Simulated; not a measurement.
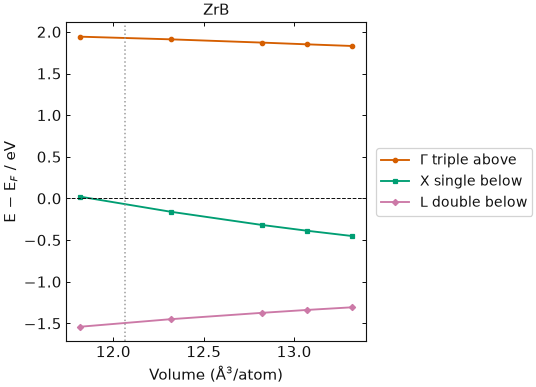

Levels at named k points against volume, from the Fermi level of each run. Each is named by its point, its degeneracy (spin aside) and its side of the Fermi level at the middle volume, where it is the nearest level on that side. One run is left out (dotted line).

System: rocksalt ZrB, space group Fm-3m (No. 225), 2 atoms in the primitive cell. The cell is scaled at fixed shape and fractional positions; at the middle volume, cubic a = 4.681 Å. Level of theory: LDA, built-in PAW, no spin polarisation, no spin-orbit coupling, 10×10×10 k mesh, 420 eV cutoff, Fermi-Dirac smearing of 0.05 eV.

| volume | Γ triple above (eV) | X single below (eV) | L double below (eV) |
| --- | --- | --- | --- |
| 11.81 Å³/atom | 1.94 | 0.02 | −1.54 |
| 12.32 Å³/atom | 1.91 | −0.16 | −1.45 |
| 12.82 Å³/atom | 1.87 | −0.32 | −1.37 |
| 13.07 Å³/atom | 1.85 | −0.39 | −1.34 |
| 13.32 Å³/atom | 1.83 | −0.45 | −1.31 |

Estimate the levels at 12.07 Å³/atom.

Fits against the logarithm of the volume give +1.93 eV for Γ triple above, −0.07 eV for X single below and −1.49 eV for L double below. The run gives +1.93, −0.07 and −1.49 eV; the largest miss is under 0.01 eV.

The PAW data sets were made with another functional. The Fermi level is that of this mesh and smearing. The pressure runs from 43 to 11 GPa along the series.

Timing: 6 timed runs behind this (LDA single point; inputs of 2 atoms) needed 0.55 to 0.82 s of wall time each (median 0.56 s), on 2 threads of Intel Xeon Platinum 8488C (Sapphire Rapids). Launch command: `dft run input.yaml --threads 2 --pin off --max-ram 5632MiB --backend cpu --events-out ev --progress --plain --runs-dir out`. The hosts were shared, so the times are rough. The program was a development build.
